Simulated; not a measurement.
## Electronic structure of Ca3SiO in real space

```
Ca Si O
1.0
     6.79594    0.00000    0.00000
     0.00000    9.61864    0.00000
     0.00000    0.00000    6.82157
Ca Si O
12 4 4
Direct
  0.00000 0.25000 0.45163
  0.50000 0.75000 0.95163
  0.50000 0.25000 0.04837
  0.00000 0.75000 0.54837
  0.25000 0.02503 0.75000
  0.75000 0.52503 0.25000
  0.25000 0.97497 0.25000
  0.75000 0.47497 0.75000
  0.25000 0.47497 0.75000
  0.75000 0.97497 0.25000
  0.25000 0.52503 0.25000
  0.75000 0.02503 0.75000
  0.00000 0.75000 0.00238
  0.50000 0.25000 0.50238
  0.00000 0.25000 0.99762
  0.50000 0.75000 0.49762
  0.50000 0.00000 0.00000
  0.00000 0.50000 0.50000
  0.00000 0.00000 0.50000
  0.50000 0.50000 0.00000
```

Space group Imma; a structure from a database of computed crystals, not necessarily the ambient phase; changed on purpose from its base cell (volume × 1.06, shape and atoms relaxed); computed pressure about −3 GPa in this cell.

These are results of DFT PBE, scalar-relativistic, plane waves, PAW, not measurements.

In a PAW calculation such maps are meaningful between the atoms, not at the nuclei.

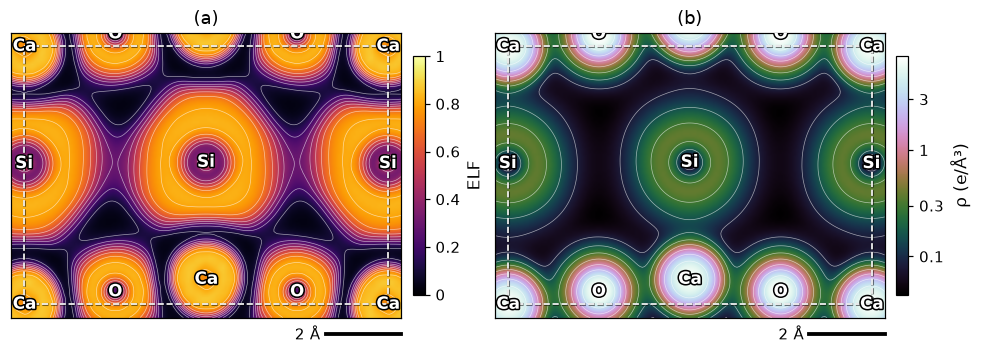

Figure 1. (a) electron localisation function; (b) valence pseudo-density on the (100) plane of the conventional cell.

**What do the fields say about this system?**

The section cuts through Ca, Si and O sites. Ca–O (2.43 Å): ρ at the midpoint is about 0.24 e/Å³; the ELF is about 0.10 at the midpoint: a closed-shell, largely ionic contact. Ca–Si (3.10 Å): the density is about 0.15 e/Å³ at the midpoint; the ELF peaks at about 0.80 in the valence shell of Si, 1.0 Å from its nucleus, and is about 0.45 at the midpoint. Between the atoms the lowest density in this plane is 0.05 e/Å³. The features right at Ca lie inside the PAW spheres, where the map follows smoothed inner orbitals and isn't to be read closely.

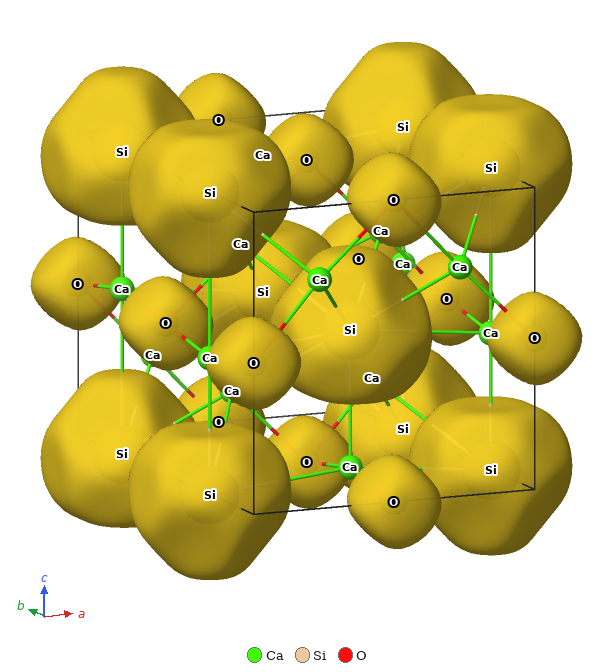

Figure 2. Isosurface of the electron localisation function at 0.6 (yellow), seen slightly off an axis. Core shells and regions of very low density are left out. Sticks mark near contacts.

**What do the ELF domains correspond to?**

The surface consists of four regions wrapped around O (the valence shell of each) and four regions wrapped around Si (the valence shell of each), counted in one cell of 20 atoms. Regions shared between cells count once. Along the contacts the grid gives the following. Ca–O (2.42 Å): the ELF peaks at about 0.85 in the valence shell of O, 0.6 Å from its nucleus, and is about 0.10 at the midpoint: a largely ionic contact.

Timing: the PBE fixed-volume relaxation behind this (10 atoms in its input) took 3.4 min (wall time) on 2 threads of Arm Neoverse V1, with a peak memory of 1 GiB. Launch command: `dft run input.yaml --threads 2 --pin off --max-ram 5120MiB --backend cpu --events-out ev --progress --plain --runs-dir out`. The host was shared, so the time is rough. The program was a development build.
